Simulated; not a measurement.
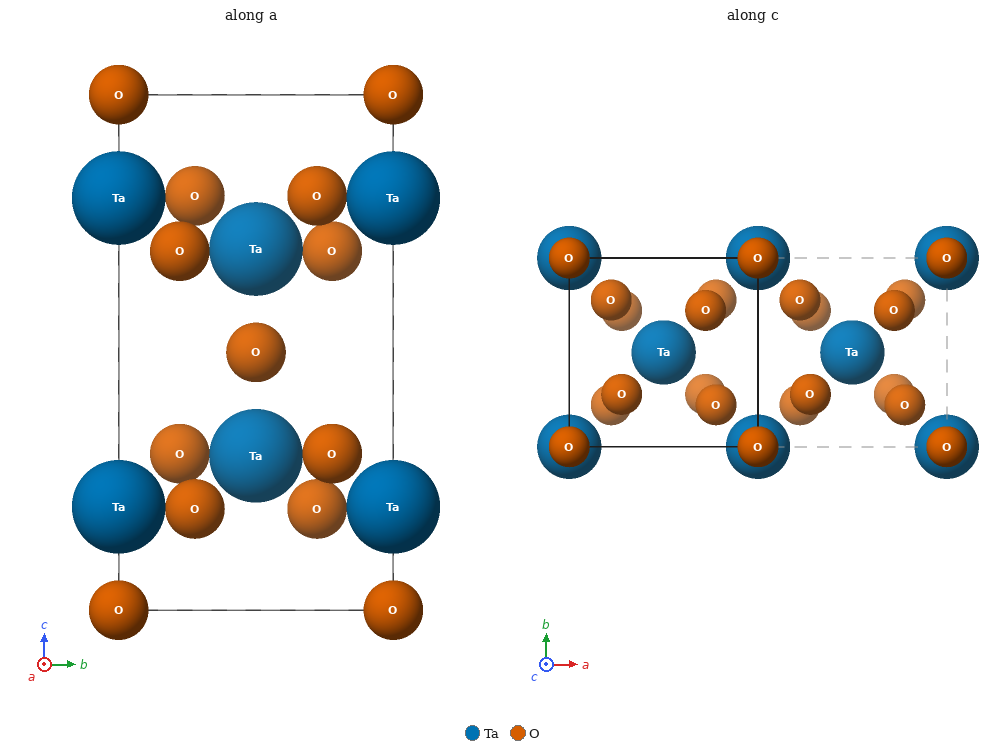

Spheres-only representation of a periodic structure, projected along the a axis and along the c axis. Shown are 2×1×1 repeats of the conventional unit cell, one of them outlined in solid lines.

Ta2O5, space group I-42m (No. 121), a = 5.05 Å, b = 5.05 Å, c = 9.48 Å, α = 90.00°, β = 90.00°, γ = 90.00°.

Theory: DFT PBEsol, scalar-relativistic, plane waves, PAW. Numerical settings: E_cut = 420 eV, k-points about 0.21 Å⁻¹ apart, Gaussian smearing of 0.05 eV, no spin polarisation.

What does the calculation say: metal or gapped?

Answer. A semiconductor at this level, with a gap of 2.90 eV on the k-mesh (the true edges may lie between mesh points, so the gap can be somewhat smaller).

The structure comes from a structure listed in the Materials Project. The structure drawn was relaxed with the program, DFT PBEsol, scalar-relativistic, plane waves, PAW.

The PBEsol cell relaxation behind this (7 atoms in its input) took 4.8 min of wall time on 2 threads of Arm Neoverse N1, with a peak memory of 0.56 GiB. The host was shared, and the program was a development build.
